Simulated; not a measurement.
System: rocksalt CaSe, space group Fm-3m, 2 atoms in the primitive cell; cubic a = 5.912 Å. Run without spin-orbit coupling: PBEsol, all-electron LAPW, 6×6×6 k mesh, Fermi-Dirac smearing of 0.05 eV. Run with it: PBEsol, all-electron LAPW, relativistic spinors, 6×6×6 k mesh, Fermi-Dirac smearing of 0.05 eV. Neither carries moments.

Without spin-orbit coupling the direct gaps are 3.19 eV at Γ and 2.88 eV at X.

What does spin-orbit coupling change near the gap?

The threefold valence top at Γ (six states with spin) splits into a fourfold level on top and a twofold one 0.42 eV below it, the split-off level. The vertical gap goes from 3.19 to 3.06 eV at Γ and from 2.88 to 2.77 eV at X. A third of the splitting is 0.14 eV, which accounts for the change at Γ: the fourfold level rises by about that much. The smallest gap over all k points computed narrows from 1.93 eV (valence top at Γ, conduction bottom at X) to 1.80 eV.

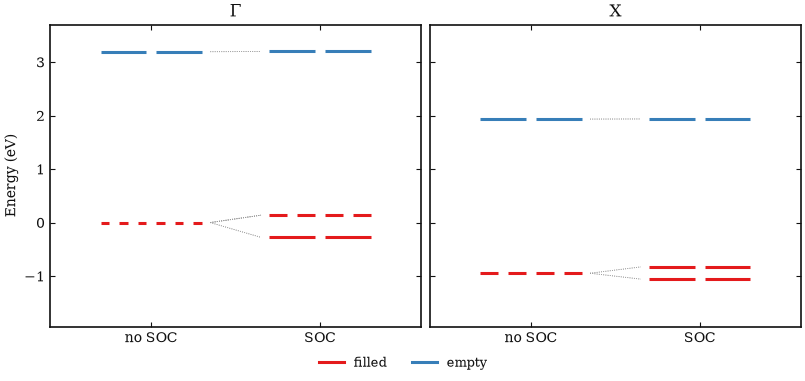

Levels at Γ and X, each bar one state with spin counted. Zero is the valence top without spin-orbit coupling, and the two sets are aligned on the mean of the six top valence states at Γ.

LDA, GGA and most meta-GGA functionals understate gaps.

Wall-clock times with 2 atoms in the input: PBEsol band structure, 7.1 s; PBEsol band structure with spin-orbit coupling, 55 s. They ran on one thread of Arm Neoverse V1. Launch command: `dft run input.yaml --threads 1 --pin off --max-ram 3072MiB --backend cpu --events-out ev --progress --plain --runs-dir out`. This isn't a like-for-like benchmark. The hosts were shared, and the program was a development build.
